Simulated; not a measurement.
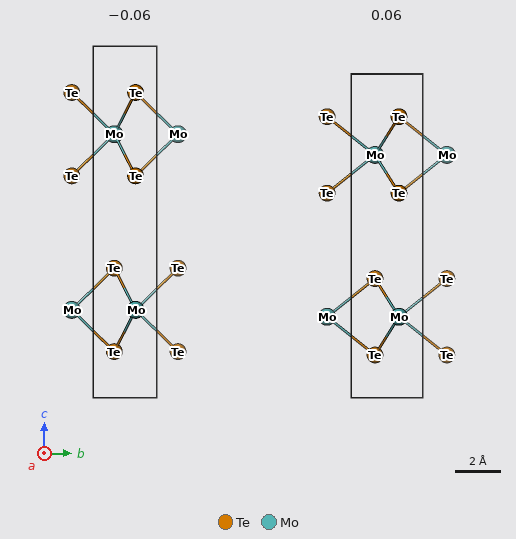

A crystal of Te$_{2}$Mo (set up in P6_3/mmc), under biaxial strain in the a–b plane (c and atoms relaxed), with energies (extrapolated to zero smearing) counted from the relaxed crystal, which is the row at zero. The picture shows the first and the last member. The picture is a ball-and-stick view of the cell of the calculation, seen along the a axis.

Computed with an electronic-structure code: DFT PBE, scalar-relativistic, plane waves, PAW. Set-up: plane-wave cutoff 420 eV; k-point mesh 12 × 12 × 2; occupations gaussian; smearing width 0.02 eV; no spin polarisation; force threshold 0.008 eV/Å.

```
strain  energy (meV/atom)  a (Å)   c (Å)  band gap (eV)
 −0.06              94.67  3.343  15.961           0.46
 −0.04              40.10  3.414  15.761           0.76
 −0.02               9.59  3.486  15.546           0.87
   0.0               0.00  3.557  15.332           0.97
  0.02                  ?      ?       ?              ?
  0.04              34.13  3.699  14.951           0.51
  0.06              74.07  3.770  14.706           0.24
```

**Fill in the missing row.**

A parabola through three neighbouring rows (0.0, 0.04, 0.06) gives, with Lagrange weights, (0.3333)(0.00) + (1.0000)(34.13) + (−0.3333)(74.07) = 9.44 meV/atom. The calculation gives 8.86 meV/atom (a = 3.628 Å, c = 15.141 Å). The estimate is 0.58 meV/atom too high. For the gap a parabola through the rows 0.0, 0.04, 0.06 gives 0.75 eV, and the calculation 0.82 eV (semilocal gaps, lower than measured ones as a rule). From the first member to the last: Te–Te 3.343 → 3.770 Å, Te–Te 3.788 → 3.473 Å, Mo–Te 2.704 → 2.785 Å.

The whole series:

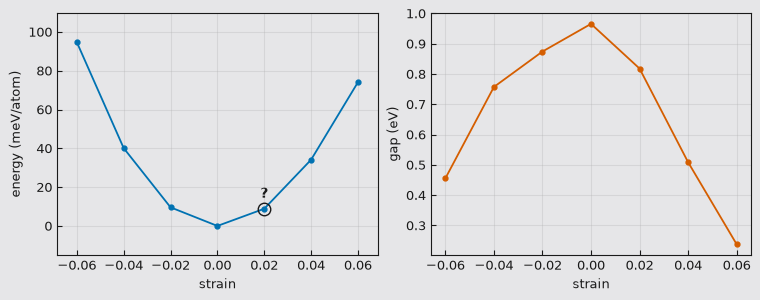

Whether another phase lies lower wasn't checked.

Limits of the set-up: without a dispersion correction the spacing of layers or molecules that only dispersion holds together is unreliable.

Wall time of the runs with 6 atoms in the input, where recorded: PBE single point, 12 s on one thread of Intel Xeon Platinum 8375C (Ice Lake); PBE cell relaxation (6 runs), 62 s to 2.1 min each on one thread of Arm Neoverse V2. Launch command: `dft run input.yaml --threads 1 --pin off --max-ram 2560MiB --backend cpu --events-out ev --progress --plain --runs-dir out`. The times give a sense of scale, and aren't a controlled comparison. The hosts were shared, so the times are rough. The program was a development build.
